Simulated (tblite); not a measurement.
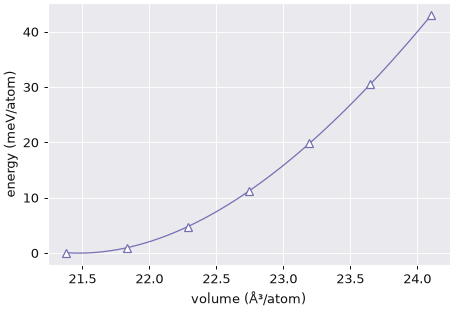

The picture above shows the energy against volume.

How it was computed, with tblite 0.8.0: tight-binding or semiempirical theory, no spin polarisation; energies at scaled volumes of the given cell, shape and fractions fixed, counted from the fit's minimum, third-order Birch-Murnaghan fit. Level: GFN1-xTB.

For which of these solids was it computed?
A. Pb, P6_3/mmc (No. 194)
B. MgS, F-43m (No. 216)
C. HgSe, F-43m (No. 216)

Answer. B, MgS: energy from 0.07 meV/atom to 43.02 meV/atom, V0 21.47 Å³/atom, B0 53.2 GPa. The others give: HgSe, energy from 0.02 meV/atom to 34.97 meV/atom, V0 29.23 Å³/atom, B0 34.3 GPa; Pb, energy from 0.88 meV/atom to 60.34 meV/atom, V0 28.43 Å³/atom, B0 95.8 GPa.

For HgSe, limits of the calculation: gamma point supercell; spin-orbit coupling left out, heavy elements.

For MgS, limits of the calculation: gamma point supercell.

For Pb, limits of the calculation: gamma point supercell; spin-orbit coupling left out, heavy elements; the atomic fractions, and in a volume scan the shape, are frozen while scaling, which makes layered, chain and framework solids too stiff.

Timing: 23 timed runs behind this needed 0.71 to 50 s of wall time each (median 6.4 s), on one thread of various Arm Neoverse processors. The hosts were shared with other jobs, which can slow a run.
